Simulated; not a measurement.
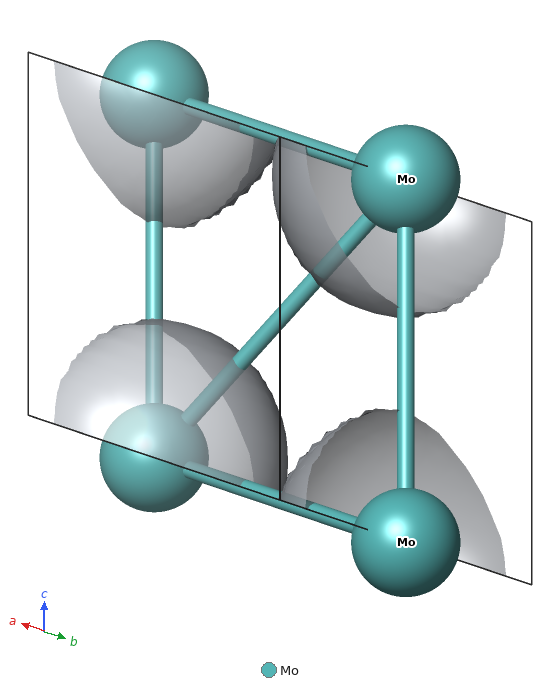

Mo. Isosurface of the valence charge density (pseudo) at 0.8 e/Å³ (grey), seen along [110]. Sticks mark near contacts.

Space group P-1; a cell that goes back to a database of computed crystals (as listed there, or changed since), not necessarily the ambient phase; computed pressure about −9 GPa in this cell.

Level of theory: Kohn-Sham DFT of a periodic cell, LDA, built-in PAW.

The density is the valence pseudo-density of a PAW calculation; it isn't the true density close to the nuclei.

```
Mo
1.0
     0.04517    0.01038   -2.53733
    -1.39661   -2.29949    0.03381
    -1.42787    2.31755    0.01455
Mo
1
Direct
  0.50000 0.00000 0.00000
```

**What does this surface tell about the bonding?**

At this value the density breaks into separate islands; it holds about 70 % of the electrons treated as valence (semicore included). It bridges none of the near contacts. It is pinched off along the sampled Mo–Mo (2.54 Å), Mo–Mo (2.69 Å) and Mo–Mo (2.82 Å) contacts. On the grid the lowest density along these lines, outside the cores, is 0.55 e/Å³ (Mo–Mo, 2.54 Å), 0.41 e/Å³ (Mo–Mo, 2.69 Å) and 0.32 e/Å³ (Mo–Mo, 2.82 Å).

**Does the calculation give a band gap?**

It is metallic or semimetallic at this level of theory: no gap opens.

The run behind this needed 2.1 s (wall time) on 2 threads of Intel Xeon Platinum 8488C (Sapphire Rapids), with a peak memory of 0.35 GiB. Command: `dft run input.yaml --threads 2 --pin off --max-ram 5632MiB --backend cpu --events-out ev --progress --plain --runs-dir out`. The host was shared, so the time is rough. The program was a development build.
